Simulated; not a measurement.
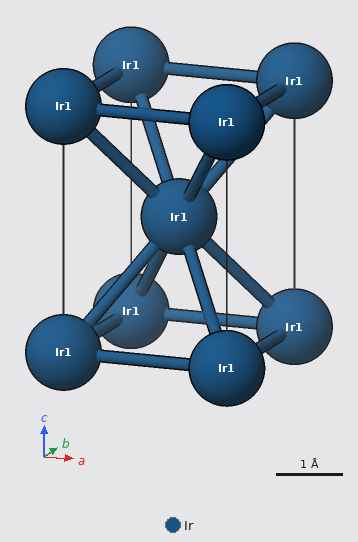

The structure as given in the input (ball-and-stick view of the cell 2 times as large as that of the calculation, set on its symmetry axes, seen slightly off an axis; atoms are numbered from 1 in the order of the input). Near neighbours in the crystal (not all of them lie inside the picture): Ir has 12 Ir at 2.68 to 2.79 Å.

**Ir: a failed or faulty run and its cure**

System: Ir (Immm, 1 atom in the cell).
Method of run A: DFT, PBE, plane waves, PAW.

The structure derives from an entry of the Crystallography Open Database. Text and figures count atoms from 1; the logs count them from 0 in places.

**The input, run A**
```yaml
crystal:
  lattice:
    - [-0.0387065699, 1.935328493, 1.935328493]
    - [1.935328493, -0.0387065699, 1.935328493]
    - [1.8966219231, 1.8966219231, 0.0]
  atoms:
    - { symbol: Ir, position: [0.0, 0.0, 0.0] }
basis:
  ecutwfc: 420
kpoints:
  mp_grid: { grid: [26, 26, 26] }
hamiltonian:
  xc: pbe
scf:
  occupations: { method: gaussian, width: 0.15 }
  NELM: 60
  max_iter: 80
output:
  forces: true
  eigenvalues: true
  stress: true
```

Launched with:
```bash
dft run input.yaml --threads 1 --pin off --max-ram 2560MiB --backend cpu --events-out ev --progress --plain --runs-dir out
```

Hardware: 1 thread of Intel Xeon @ 2.50GHz (Skylake/Cascade Lake), 32 GiB of memory available, shared host.

**Output (run A)**
```
Error: YAML parse error: error: line 16 column 3: unknown field `NELM`, expected one of max_iter, algorithm, n_extra_bands, self_checks, convergence, lower_state_search, omitted_lower_state_checks, lower_solution_reach, mixing, occupations, eigensolver, initial_density, exx
  --> <input>:16:3
   |
14 | scf:
15 |   occupations: { method: gaussian, width: 0.15 }
16 |   NELM: 60
   |   ^ unknown field `NELM`, expected one of max_iter, algorithm, n_extra_bands, self_checks, convergence, lower_state_search, omitted_lower_state_checks, lower_solution_reach, mixing, occupations, eigensolver, initial_density, exx
17 |   max_iter: 80
18 | output:
   |
```

Diagnose this run and give a change of the input that cures it.

Answer. A setting was made wrong on purpose: a keyword of another program (`scf.NELM`). The program refused the input: “YAML parse error: error: line 16 column 3: unknown field `NELM`, expected one of max_iter, algorithm, n_extra_bands, self_checks, convergence, lower_state_search, omitted_lower_state_checks, lower_solution_reach, mixing, occupations, eigensolver, initial_density, exx --> <input>:16:3 | 14 | scf: 15 | occupations: { …”

A run of the same system that converges differs from this input as follows (lines with − go, lines with + come):
```diff
-  NELM: 60
-  max_iter: 80
```

**Output, shortened to warnings, some set-up lines, iterations and results (run B)**
```
Basis set: ecut = 420 eV, 283 PW (Γ), exchange–correlation on 40×40×36 points (8 copies of the dense FFT grid, shifted against one another)
Symmetry: 8 space group operations
k-points: 2471 of 17576
Initial density: superposition of atomic densities (neutral atoms: chi_scale 0, normalization atom), corrected by the library's trained network
[...]
SCF iter   1: F=—  HF=-11935.296162 eV  |F-HF|=—  |Δ(HF+E_count)|=         —  Δρ=4.09e-3  dr2=3.22e-4  ethr=1.77e-3  ⟨swp⟩=5.0  Hψ=156130  notcnv=0
SCF iter   2: F=—  HF=-11935.296801 eV  |F-HF|=—  |Δ(HF+E_count)|=   6.39e-4  Δρ=2.30e-3  dr2=1.11e-4  ethr=1.90e-6  ⟨swp⟩=2.3  Hψ=65499  notcnv=0
SCF iter   3: F=—  HF=-11935.297168 eV  |F-HF|=—  |Δ(HF+E_count)|=   3.67e-4  Δρ=4.79e-4  dr2=3.17e-5  ethr=6.55e-7  ⟨swp⟩=2.0  Hψ=42732  notcnv=0
SCF iter   4: F=—  HF=-11935.297157 eV  |F-HF|=—  |Δ(HF+E_count)|=   1.19e-5  Δρ=1.52e-4  dr2=2.10e-6  ethr=1.86e-7  ⟨swp⟩=2.4  Hψ=43042  notcnv=0
SCF iter   5: F=-11935.297156 eV  HF=-11935.297156 eV  |F-HF|=2.34e-8  |Δ(HF+E_count)|=   2.41e-7  Δρ=3.58e-5  dr2=6.70e-8  ethr=1.24e-8  ⟨swp⟩=2.3  Hψ=41271  notcnv=0
SCF iter   6: F=-11935.297156 eV  HF=-11935.297156 eV  |F-HF|=1.40e-10  |Δ(HF+E_count)|=   3.87e-8  Δρ=3.28e-6  dr2=6.69e-10  ethr=3.94e-10  ⟨swp⟩=3.1  Hψ=111724  notcnv=0
SCF 1 converged in 6 iterations: F = -11935.297156 eV  dr2 = 6.69e-10
SCF converged after 6 iterations
Free energy (F): -11935.297156 eV
Harris-Foulkes:  -11935.297156 eV  (|F-HF|=1.40e-10)
Internal energy: -11935.287402 eV  (E = F + TS)
E sigma→0 (E₀):  -11935.292279 eV
Entropy (-TS):   -0.009755 eV (-9.755 meV/atom)
Fermi energy:    25.031476 eV
--- Per-component energies (eV) ---
  E_band       = -93.667669
  E_kinetic    = 622.508221
  E_local      = -1092.089645  (includes V_loc(G=0)·N_el)
  E_nonlocal   = 72.544951
  E_hartree    = 417.547553
  E_xc         = -267.856435
  E_vxc        = -299.948784  (∫ρ·V_xc dr)
  E_paw        = -9223.337905  (= ΣΔE_a)
  E_vpaw       = -231.777686  (= ΣTr[D̂ρ^β])
  E_aug_tail   = 0.000056  (compensation charges beyond the density's cutoff)
  E_ewald      = -2464.604197
  E_smearing   = -0.009755  (= −TS)
  E_closure    = 0.000000  (closes the sum)
  Σ components = -11935.297156   (vs F -11935.297156, Δ=0.00e0)
--- Forces (eV/Å), atoms counted from 1 ---
  atom   1  Ir     0.00000000     0.00000000     0.00000000
  max |Σ_I F_I| component: 7.40e-32 eV/Å
--- Stress (GPa, compression-positive) ---
        1.169260      10.397363       0.000000
       10.397363       1.169260       0.000000
        0.000000       0.000000       0.001502
  P = ⅓ Tr σ = 0.7800 GPa (7.800 kbar)
```

**The two runs side by side**

```csv
quantity,run A,run B
outcome,refused,converged
free energy per atom (eV),–,−11935.2972
gap on the mesh (eV),–,0.00
pressure (GPa),–,0.78
volume per atom (Å³),–,14.49
largest force (eV/Å),–,0.000
SCF iterations,–,6
irreducible k-points,–,2471
plane waves at Γ,–,283
```

Notes on run B: Spin–orbit coupling is left out, which matters for Ir.
